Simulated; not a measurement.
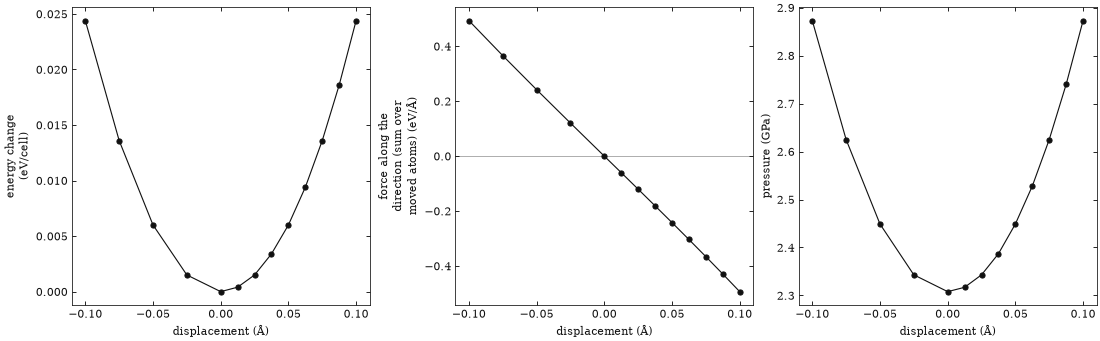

The plot gives the computed energy change, force along the direction (sum over moved atoms) and pressure against displacement for ZnCu, space group Pm-3m (No. 221).

The given structure:
```
CELL_PARAMETERS angstrom
2.94500 0.00000 0.00000
0.00000 2.94500 0.00000
0.00000 0.00000 2.94500
ATOMIC_POSITIONS crystal
Zn 0.50000 0.50000 0.50000
Cu 0.00000 0.00000 0.00000
```

Method: all atoms of one element of a crystal moved along a line, all else fixed, by plane-wave density functional theory with PAW datasets, free energies less that of the undisturbed cell, pressure positive in compression; scalar-relativistic. Level: PBE, no spin polarisation.

- wave cutoff: 420 eV
- k mesh: 16×16×16
- occupations: Gaussian
- smearing width: 0.15 eV
- k shift: (0, 0, 0) (mesh steps)
- start: as given
- moved element: Zn
- direction: (−0.5774, −0.5774, −0.5774) (Cartesian unit vector)

The points at displacement −0.075, −0.025, 0.05 and 0.1 follow from computed ones by symmetry.

Question: Where does the curve of the energy change have its lowest point?

Answer: The lowest computed point is at displacement 0.0000 Å (0.0000 eV/cell).

Question: What does the force along the direction (sum over moved atoms) do across the range?

Answer: It falls from 0.4935 eV/Å at displacement −0.1000 Å to −0.4935 eV/Å at 0.1000 Å, and changes sign near 0.000 Å.

Question: What does the pressure do across the range?

Answer: It goes from 2.873 GPa at displacement −0.1000 Å to 2.873 GPa at 0.1000 Å, not monotonically, with a low of 2.308 GPa at 0.0000 Å.

Note: reference crystal is not relaxed.

Run times: 9 of the runs behind this (PBE single point; inputs of 2 atoms) took 5 to 23 s of wall time each (median 21 s), on one thread of Arm Neoverse V1. Launch command: `dft run input.yaml --threads 1 --pin off --max-ram 2560MiB --backend cpu --events-out ev --progress --plain --runs-dir out`. The hosts were shared, so the times are rough. The program was a development build.
